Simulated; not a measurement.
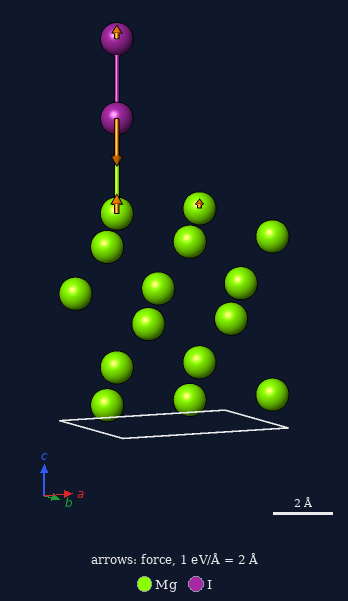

Starting geometry of a slab of composition Mg6I (cut from the P6_3/mmc phase) with the computed forces as orange arrows. The picture is a ball-and-stick view of the cell of the calculation, outlined in the plane, without the vacuum, seen from a free direction.

Case: 1 I2 a cell, upright, over a top Mg site. The slab is the (1 0 0) face of Mg with I2 on it. 6 atoms are held fixed.

All numbers below come from DFT PBE+D3(BJ), scalar-relativistic, plane waves, PAW.

Input
```yaml
crystal:
  lattice:
    - [6.2975027423, 0.0, 0.0]
    - [0.0, 5.0545862324, 0.0]
    - [0.0, 0.0, 27.1267635811]
  atoms:
    - { symbol: Mg, position: [0.5, 0.75, 0.2949117013] }
    - { symbol: Mg, position: [0.0, 0.75, 0.2949117013] }
    - { symbol: Mg, position: [0.75, 0.25, 0.3284197983] }
    - { symbol: Mg, position: [0.25, 0.25, 0.3284197983] }
    - { symbol: Mg, position: [0.75, 0.75, 0.3954359924] }
    - { symbol: Mg, position: [0.25, 0.75, 0.3954359924] }
    - { symbol: Mg, position: [0.0, 0.25, 0.4261765445] }
    - { symbol: Mg, position: [0.5, 0.25, 0.4261765445] }
    - { symbol: Mg, position: [0.0, 0.75, 0.4974118526] }
    - { symbol: Mg, position: [0.5, 0.75, 0.4974118526] }
    - { symbol: Mg, position: [0.25, 0.25, 0.5252972988] }
    - { symbol: Mg, position: [0.75, 0.25, 0.5252972988] }
    - { symbol: I, position: [0.25, 0.25, 0.6469483756] }
    - { symbol: I, position: [0.25, 0.25, 0.7488403684] }
basis:
  ecutwfc: 420
kpoints:
  mp_grid: { grid: [3, 4, 1] }
hamiltonian:
  xc: pbe
  dispersion: d3bj
scf:
  occupations: { method: gaussian, width: 0.1 }
output:
  forces: true
  eigenvalues: true
  write_density: true
  write_potential: true
  elf: true
  volumetric_format: npy
relax:
  adjacent_minimum: "off"
  f_tol: 0.04
  max_steps: 100
  constraints: [{ sites: [0, 1, 2, 3, 4, 5] }]
efield:
  axis: 3
  dipole_correction: true
  ramp_width: 0.04
```

Run as
```bash
dft run input.yaml --threads 4 --pin off --max-ram 12288MiB --backend cpu --events-out ev --progress --plain --runs-dir out
```

Question: Is this structure relaxed? If not, where do the atoms go?

Answer: It isn't relaxed: the largest force vector, on I13, is 0.84 eV/Å. The final displacements follow the starting forces only in part (cosine between the two patterns 0.51). The largest move is that of I13, 0.74 Å along the normal (−c). By element the largest moves are I 0.74 Å, Mg 0.30 Å. The cell doesn't change. Near-neighbour distances that change, for instance: Mg11–I13 3.300 → 2.741 Å, I13–I14 2.764 → 2.976 Å. After 5 geometry steps the energy has fallen by 0.335 eV per cell of the calculation. The largest force component left free by the constraints goes from 0.84 to 0.024 eV/Å. Cost: 99 s on 4 threads of Intel(R) Xeon(R) Platinum 8488C (Sapphire Rapids), with other jobs on the host, peak memory 1.9 GiB.

Limits of the set-up: the periodic images lie only 5.1 Å apart, so the values are limited by the cell's size.
